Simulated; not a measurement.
## Run report: NaH, GW calculation

The run: GW calculation of NaH (2 atoms in the cell). Method and program: DFT, PBE, plane waves, PAW, no spin polarisation.

The structure derives from an entry of the Crystallography Open Database. The geometry comes from this level: r2SCAN. It belongs to a series of runs on one base structure; here: G0W0 settings. Figures and captions count atoms from 1; the log counts them from 0 in places.

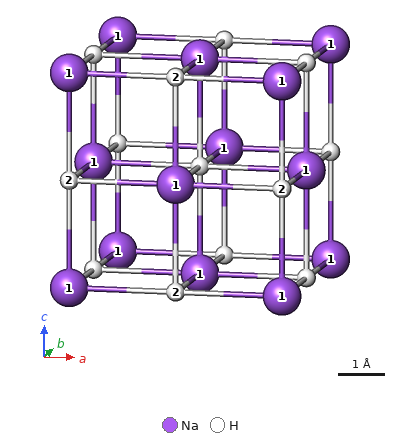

The input geometry (ball-and-stick view of the cell 4 times as large as that of the calculation, set on its symmetry axes, seen slightly off an axis; atoms are numbered from 1 in the order of the input). Near neighbours in the crystal (not all of them lie inside the picture): Na has 6 H at 2.40 Å; H has 6 Na at 2.40 Å.

### Input file
```yaml
crystal:
  lattice:
    - [0.0, 2.3975116422, 2.3975116422]
    - [2.3975116422, 0.0, 2.3975116422]
    - [2.3975116422, 2.3975116422, 0.0]
  atoms:
    - { symbol: Na, position: [0.0, 0.0, 0.0] }
    - { symbol: H, position: [0.5, 0.5, 0.5] }
kpoints:
  mp_grid: { grid: [4, 4, 4] }
hamiltonian:
  xc: pbe
scf:
  occupations: { method: fixed }
gw:
  n_empty_bands: 15
  ecut_chi: 60
  qp_bands: [v1, c1]
  qp_kpoints: band_edges
  screening: { model: contour_deformation }
```

Run as:
```bash
dft run input.yaml --threads 4 --pin off --max-ram 3686MiB --backend cpu --events-out ev --progress --plain --runs-dir out
```

### Log
```
Engine: dft, aarch64-unknown-linux-gnu
Pseudopotentials: kind: paw
Pseudopotential: Na, paw, valence charge 9, recommended cutoff 420 eV (normal), Na.paw
Pseudopotential: H, paw, valence charge 1, recommended cutoff 420 eV (normal), H.paw
Functional definition: PBE
  parameter kappa = 0.804
  parameter beta = 0.06672455060314922
  exchange = pbe_x(kappa = kappa, mu = beta*pi^2/3)
  correlation = pbe_c(beta = beta)
Crystal: 2 atoms, lattice volume = 27.562 Å³
Basis set: ecut = 420 eV, 537 PW (Γ)
Bands: 9, of which v1, the nominal top of the filled ones, is band 5 counted from 1 (4 counted from 0)
Symmetry: 48 space group operations
Space group: Fm-3m (ITA 225), of the structure as read, at distance tolerance 3.0e-5 Å
k-points: 8 of 64
Non-local potential: Na, projectors of the file, l = 0: 3, l = 1: 2, l = 2: 1
Non-local potential: H, projectors of the file, l = 0: 2, l = 1: 1
PAW form: soft (Blöchl's): semilocal exchange-correlation on the pseudo side does not see the compensation charge
PAW one-centre angular grid: Na, 110 points (default); XC on 64 Gauss nodes
PAW one-centre angular grid: H, 110 points (default); XC on 64 Gauss nodes
Initial density: superposition of atomic densities (neutral atoms: chi_scale 0, normalization atom), corrected by the library's trained network
Initial wavefunctions: pseudopotential atomic-orbital guess
Functional: x = pbe(κ = 0.804, μ = 0.2195149727645171), c = pbe(β = 0.06672455060314922)
SCF iter   1: F=—  HF=-1502.679642 eV  |F-HF|=—  |Δ(HF+E_count)|=         —  Δρ=5.52e-4  dr2=6.86e-5  ethr=1.77e-3  ⟨swp⟩=4.5  Hψ=413  notcnv=0  defer=14
preconditioner: auto → none  [insulator: Δε(μ)=3.791 eV  Ē_g=11.202 eV  n_scr=8 (ndim 8)  ℏωp=10.0 eV  f_vac=0.000  ε∞_Penn≈1.8]
SCF iter   2: F=—  HF=-1502.679478 eV  |F-HF|=—  |Δ(HF+E_count)|=   1.65e-4  Δρ=3.80e-4  dr2=3.56e-5  ethr=6.86e-7  ⟨swp⟩=2.4  Hψ=197  notcnv=0  defer=14
SCF iter   3: F=—  HF=-1502.679518 eV  |F-HF|=—  |Δ(HF+E_count)|=   4.06e-5  Δρ=4.11e-4  dr2=3.59e-5  ethr=3.56e-7  ⟨swp⟩=2.0  Hψ=121  notcnv=0  defer=14
SCF iter   4: F=—  HF=-1502.679505 eV  |F-HF|=—  |Δ(HF+E_count)|=   1.35e-5  Δρ=1.40e-4  dr2=4.08e-6  ethr=3.56e-7  ⟨swp⟩=1.8  Hψ=80  notcnv=0  defer=14
iter 5 did not close the SCF: its close was put off for the readings that it lacked (scf_convergence_deferred on its scf_iter line)
SCF iter   5: F=-1502.679503 eV  HF=-1502.679503 eV  |F-HF|=3.45e-9  |Δ(HF+E_count)|=   1.58e-6  Δρ=1.28e-5  dr2=3.93e-8  ethr=4.08e-8  ⟨swp⟩=1.9  Hψ=79  notcnv=0  defer=14
SCF iter   6: F=-1502.679503 eV  HF=-1502.679503 eV  |F-HF|=2.95e-10  |Δ(HF+E_count)|=   1.06e-8  Δρ=3.85e-6  dr2=2.49e-9  ethr=3.93e-10  ⟨swp⟩=3.9  Hψ=348  notcnv=0
SCF 1 converged in 6 iterations: F = -1502.679503 eV  dr2 = 2.49e-9
  greatest PAW one-centre occupation: 0.999 electrons in one spin orbital (limit 2), on the Na atom at site 0 (counted from 0), in its partial waves of l = 0
NSCF: frozen V_eff on 8 k-points
G₀W₀ screening: q 1/8
G₀W₀ screening: q 2/8 (q-point 5)
G₀W₀ screening: q 3/8 (q-point 6)
G₀W₀ screening: q 4/8 (q-point 2)
G₀W₀ screening: q 5/8 (q-point 4)
G₀W₀ screening: q 6/8 (q-point 8)
G₀W₀ screening: q 7/8 (q-point 3)
G₀W₀ screening: q 8/8 (q-point 7)
G₀W₀ self-energy: k 1/4
G₀W₀ self-energy: k 2/4
G₀W₀ self-energy: k 3/4
G₀W₀ self-energy: k 4/4
NSCF: frozen V_eff on 1 k-points
SCF converged after 6 iterations
Free energy (F): -1502.679503 eV
Harris-Foulkes:  -1502.679503 eV  (|F-HF|=2.95e-10)
Internal energy: -1502.679503 eV  (E = F + TS)
E sigma→0 (E₀):  -1502.679503 eV
Fermi energy:    0.946114 eV
--- Per-component energies (eV) ---
  E_band       = -225.793351
  E_kinetic    = 134.319524
  E_local      = -1321.243631  (includes V_loc(G=0)·N_el)
  E_nonlocal   = 116.581065
  E_hartree    = 473.442533
  E_xc         = -48.256471
  E_vxc        = -62.069996  (∫ρ·V_xc dr)
  E_paw        = -263.559506  (= ΣΔE_a)
  E_vpaw       = -40.263962  (= ΣTr[D̂ρ^β])
  E_aug_tail   = -0.000973  (compensation charges beyond the density's cutoff)
  E_ewald      = -593.962044
  E_smearing   = -0.000000  (= −TS)
  E_closure    = -0.000000  (closes the sum)
  Σ components = -1502.679503   (vs F -1502.679503, Δ=0.00e0)
--- Band table (eV; the first three rows and the last of 8) ---
  k-point 0: bands = ["-49.2418", "-21.1181", "-21.1181", "-21.1181", "-2.7294", "11.5758", "16.7197", "16.7197", "16.7197"]
  k-point 1: bands = ["-49.2381", "-21.1692", "-21.1242", "-21.1242", "-1.6833", "8.2822", "12.6315", "15.1131", "15.1131"]
  k-point 2: bands = ["-49.2344", "-21.2194", "-21.1303", "-21.1303", "0.0760", "4.7488", "11.8865", "14.4753", "14.4753"]
  k-point 7: bands = ["-49.2320", "-21.1803", "-21.1803", "-21.1546", "0.9461", "7.0347", "7.0347", "9.4610", "17.5924"]
--- G₀W₀: contour deformation, 5 samples at zero and on the imaginary axis and 2 off it, 64 q-points, 15 empty bands' worth ---
  eigenvalues of the whole cell's RPA ε∞ on this k-mesh (on a slab, of 1 + 4πα/V) = 2.8603, 2.8603, 2.8603; static W/v taken at q = 0 is 0.349619
  bands read: the sum over 20 bands ends inside a degenerate multiplet in 3 slots, whose members it reads at an even weight; the widest, k=0: bands 20 to 22 (counted from 1) at 1/3 each
  gw.qp_kpoints: band_edges: 4 of 8 stored k-points solved, in 1 pass; an edge of the gap read off the rows below is read off those points alone
    valence top: of the k-points left out ik 5 came nearest to being solved in a further pass, in band 5 (counted from 1, as in the quasiparticle table): it holds the edge there only if its correction is more favourable than any solved in that band by at least 1.209 eV; those differ by 0.121 eV
    conduction bottom: of the k-points left out ik 5 came nearest to being solved in a further pass, in band 6 (counted from 1, as in the quasiparticle table): it holds the edge there only if its correction is more favourable than any solved in that band by at least 2.088 eV; those differ by 0.095 eV
    ik  band        ε_KS         Σx   Σc(E_QP)       V_xc       Z   E_QP_lin       E_QP  E_QP is
     2     5      0.0760   -14.5789     2.8054   -10.5061  0.7400    -1.2312    -1.1913  root
     2     6      4.7488    -3.5906    -3.0171    -7.4878  0.8112     5.6405     5.6289  root
     4     5      0.3087   -14.2249     2.6595   -10.3549  0.7441    -0.9363    -0.9018  root
     4     6      6.0525    -3.8957    -3.1430    -7.9575  0.8008     6.9859     6.9714  root
     6     5      0.7658   -14.2047     2.6010   -10.4476  0.7472    -0.4197    -0.3904  root
     6     6      5.6256    -4.0520    -3.0776    -7.9532  0.8044     6.4604     6.4493  root
     7     5      0.9461   -14.4093     2.5589   -10.7046  0.7496    -0.2273    -0.1997  root
     7     6      7.0347    -3.4536    -3.3641    -7.6745  0.7929     7.9063     7.8915  root
```

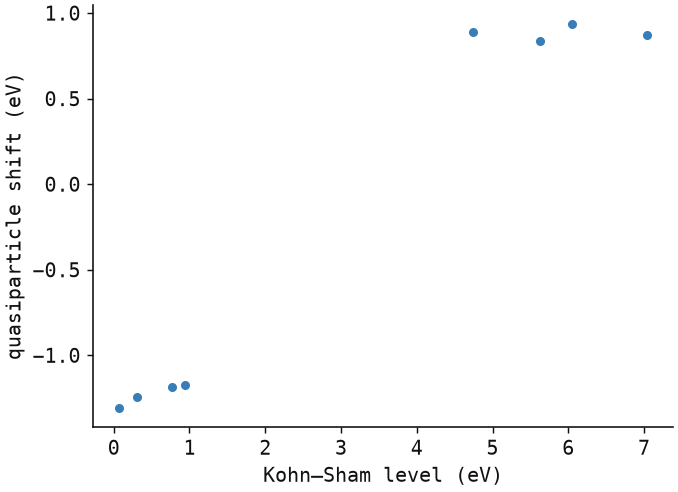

Quasiparticle corrections (linearised) against the Kohn–Sham levels, for the bands and k-points computed. On this mesh the gap goes from 3.80 to 5.83 eV.

### Key numbers

| quantity | value |
| --- | --- |
| outcome | converged |
| space group (tolerance 0.01 Å) | Fm-3m (225) |
| electrons treated | 10 |
| free energy | −1502.6795 eV |
| Fermi energy | 0.946 eV |
| gap on the k-point mesh | 3.80 eV |
| quasiparticle gap on the mesh | 5.83 eV |
| hardware | 4 threads of Arm Neoverse N1, 60 GiB of memory available, shared host |
| wall time | 1.1 s (CPU time 2.5 s) |
| peak memory | 0.25 GiB |

Settings noted for this run: G0W0 settings. The GW levels are not extrapolated in basis or mesh.
